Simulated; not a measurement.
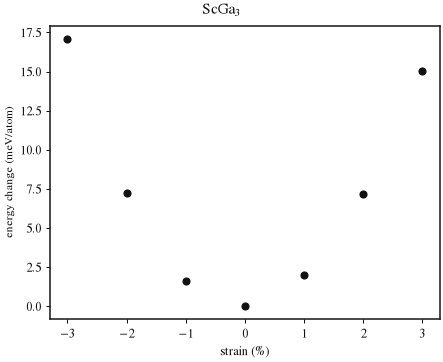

Plotted: energy change against strain for ScGa₃, space group Pm-3m (No. 221).

Cell as given: a = 4.049 Å, b = 4.049 Å, c = 4.049 Å, α = 90.00°, β = 90.00°, γ = 90.00°; 4 atoms.

Method: energy, stress and cell of a relaxed crystal along a series of strains, atoms and what the cell freedom names relaxed within the symmetry; plane waves with PAW datasets, Γ-centred k mesh; energies extrapolated to zero smearing. Level: PBEsol, no spin polarisation.

- wave cutoff: 420 eV
- k mesh: 14×14×14
- occupations: Gaussian
- smearing width: 0.1 eV
- strain kind: biaxial in the ab plane
- cell freedom: length and tilt of c free

The numbers behind the figure:

```json
{"strain (%)": "-3", "energy change (meV/atom)": "17.07"}
{"strain (%)": "-2", "energy change (meV/atom)": "7.22"}
{"strain (%)": "-1", "energy change (meV/atom)": "1.62"}
{"strain (%)": "0", "energy change (meV/atom)": "0.00"}
{"strain (%)": "1", "energy change (meV/atom)": "1.99"}
{"strain (%)": "2", "energy change (meV/atom)": "7.15"}
{"strain (%)": "3", "energy change (meV/atom)": "15.03"}
```

Keep in mind: given cell holds a small stress on this mesh.

Wall time of the runs with 4 atoms in the input: PBEsol single point, 13 s; PBEsol cell relaxation (6 runs), 95 s to 2.3 min each. They ran on one thread of Arm Neoverse V1. Each time covers all that its run computed. The hosts were shared with other jobs. The program was a development build.
